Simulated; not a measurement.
## CaMg$_{2}$: an electron-density study

Space group I4/mmm. The cell comes from a database of computed structures, not from a measurement.

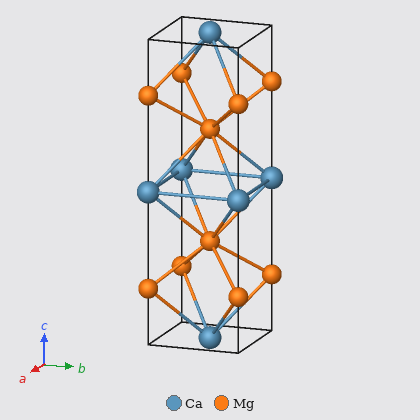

The conventional cell.

Input file:

```
crystal:
  lattice:
    - [0.0, -3.71510428, 0.0]
    - [3.71510428, 0.0, 0.0]
    - [-1.85755214, 1.85755214, 6.09659653]
  atoms:
    - { symbol: Ca, position: [0.5, 0.5, 0.0] }
    - { symbol: Mg, position: [0.81611299, 0.81611299, 0.63222598] }
    - { symbol: Mg, position: [0.18388701, 0.18388701, 0.36777402] }
basis:
  ecutwfc: 500
  fft_grid_basis: typed
kpoints:
  mp_grid: { grid: [10, 10, 10] }
hamiltonian:
  xc: lda
  pseudopotentials: { kind: paw }
scf:
  occupations: { method: gaussian, width: 0.05 }
output:
  forces: true
  stress: true
  eigenvalues: true
  bader: true
  write_density: true
  volumetric_format: npy
  elf: true
```

Run with:

```sh
dft run input.yaml --threads 1 --pin off --max-ram 2560MiB --backend cpu --events-out ev --progress --plain --runs-dir out
```

The picture shows the conventional cell (a = 3.72 Å, b = 3.72 Å, c = 12.19 Å, α = 90.00°, β = 90.00°, γ = 90.00°).

Computed with DFT LDA, scalar-relativistic, plane waves, PAW.

Core electrons are frozen (PAW), so the maps are meaningful between the atoms, not at the nuclei.

## 1. Bonding charge

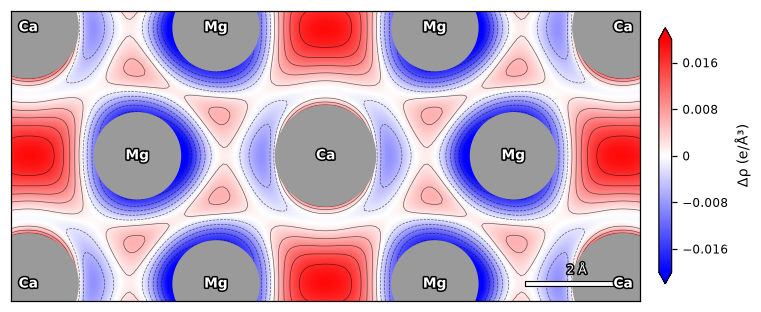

Density of the crystal less the sum of free-atom densities: a map on the (11̄0) plane of the conventional cell, with grey discs over the atomic cores. Cores are masked to 1.0 Å (Ca) and 0.9 Å (Mg).

> What does the deformation density say about the bonding?

Mg–Mg (3.08 Å): Δρ is about zero at the midpoint. Ca–Mg (3.45 Å): Δρ is about zero at the midpoint. Over the whole cell, outside the masked cores, the largest gain, 0.019 e/Å³, lies 2.2 Å from a magnesium nucleus and 2.6 Å from a calcium one, and the largest loss lies at the edge of the masked core of Mg. In all about 0.10 e an atom is rearranged against the free atoms.

## 2. One group of states

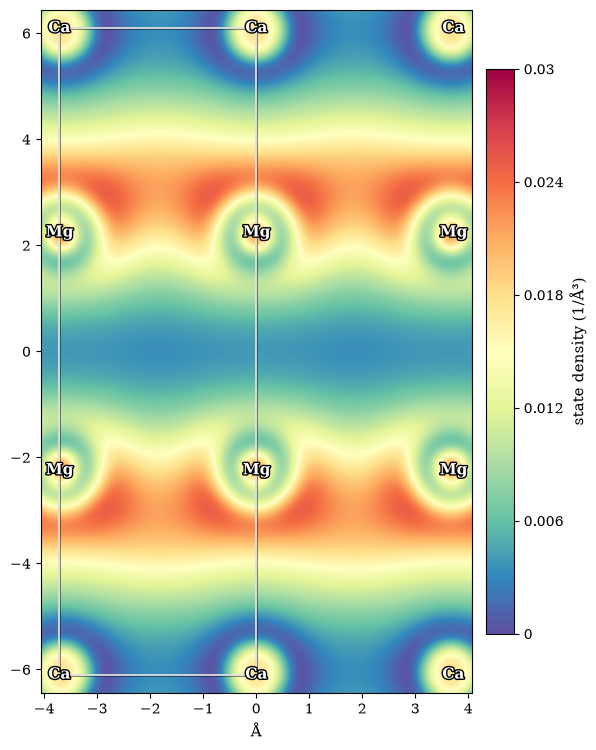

Density of the Kohn–Sham states from −5.8 to −3.9 eV about the Fermi level (the lower third of the occupied valence band), scaled to one electron a cell: a map on the (100) plane of the conventional cell.

> Which atoms and orbitals make up these states?

Löwdin projections on the PAW files' atomic orbitals give Mg 3s (85 %) and Ca 4s (15 %). In space (atomic cells sized by Bader volumes) the density divides as Mg about 90 % and Ca about 10 %. It peaks in the middle of the shortest Mg–Mg contact.

## 3. Taking out a sublattice

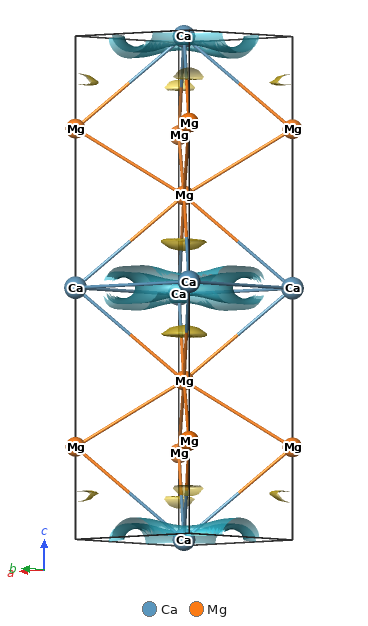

Density of the crystal less the densities of its Mg sublattice and of the rest (Ca), each computed alone with the atoms in place (the rest without spin, the Mg sublattice without): yellow surfaces at +0.015 and cyan ones at −0.015 e/Å³, in the conventional cell seen at an oblique angle (the regions close to the nuclei are left out). Cores are masked to 1.0 Å (Ca) and 0.9 Å (Mg).

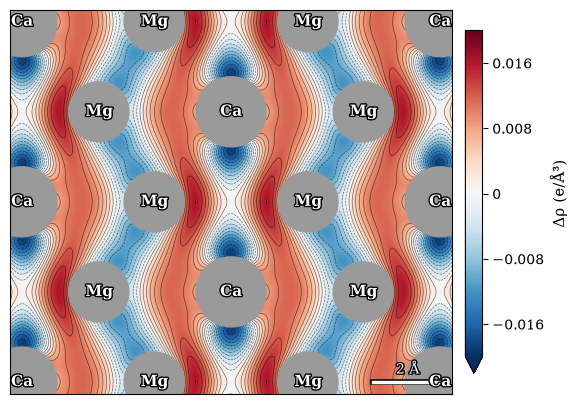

Also shown: a map on the (11̄0) plane of the conventional cell, with grey discs over the atomic cores.

> Which way does charge flow, and where does it go?

Over the whole cell, outside the masked cores, the largest gain, 0.016 e/Å³, lies 1.2 Å from a magnesium nucleus, and the largest loss, 0.02 e/Å³, lies 1.5 Å from a calcium nucleus.
About 0.2 e is rearranged for each Mg atom.
By Bader's partition Mg carries −0.49 e, so it takes electrons from the rest. Among metals such charges hang on how the charge between the atoms is shared out.

> What is E(crystal) − E(Mg sublattice) − E(rest) for each Mg atom?

E(crystal) − E(Mg sublattice) − E(rest) is −1.2 eV for each Mg atom (negative: bound). The references are the frozen sublattices, not the elements, so this isn't a formation energy. A moment in a sublattice run without spin would make it less negative.

## 4. Moving an atom

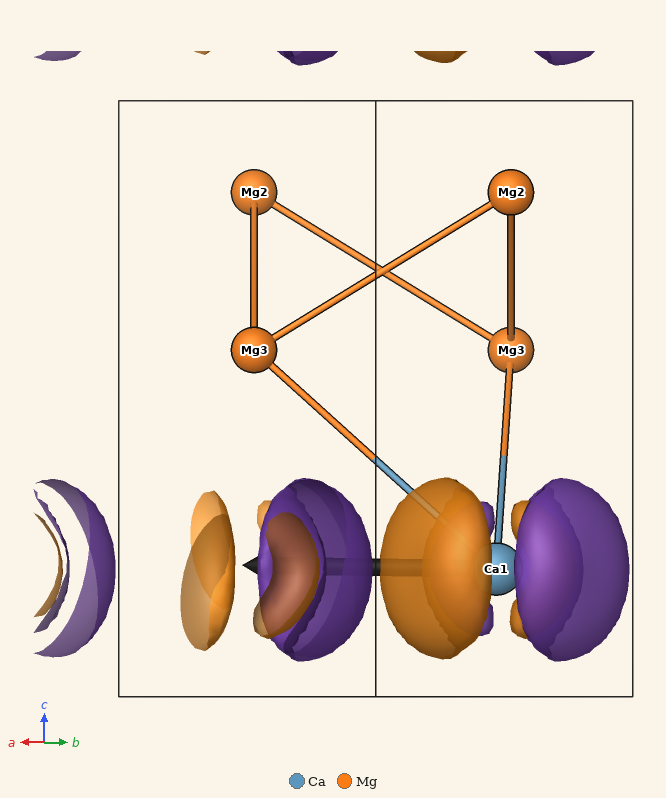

Ca1 was moved by 0.15 Å along [1 −1 0] in the axes of the cell drawn (arrow, not to scale). Change of the density less the rigid motion of the neutral atom's own density: orange surfaces at +0.004 and purple ones at −0.004 e/Å³, in the cell of the calculation (origin moved) seen along [110].

> Describe the electronic response.

About 0.04 e is rearranged in the cell. Outside the cores the largest gain lies at the edge of the masked core of Ca, and the largest loss lies there too, on other sides.

> How much does the computed force on the atom change?

The force on it changes by 0.27 eV/Å along the move, against it: a stiffness of about 1.8 eV/Å² for this sublattice shift.

Run times: 42 s (base cell), 21 s (state densities), 16 s (the rest), 25 s (sublattice Mg) and 3.1 min (moved atom), on 1 thread of Arm Neoverse N1, on a shared host.
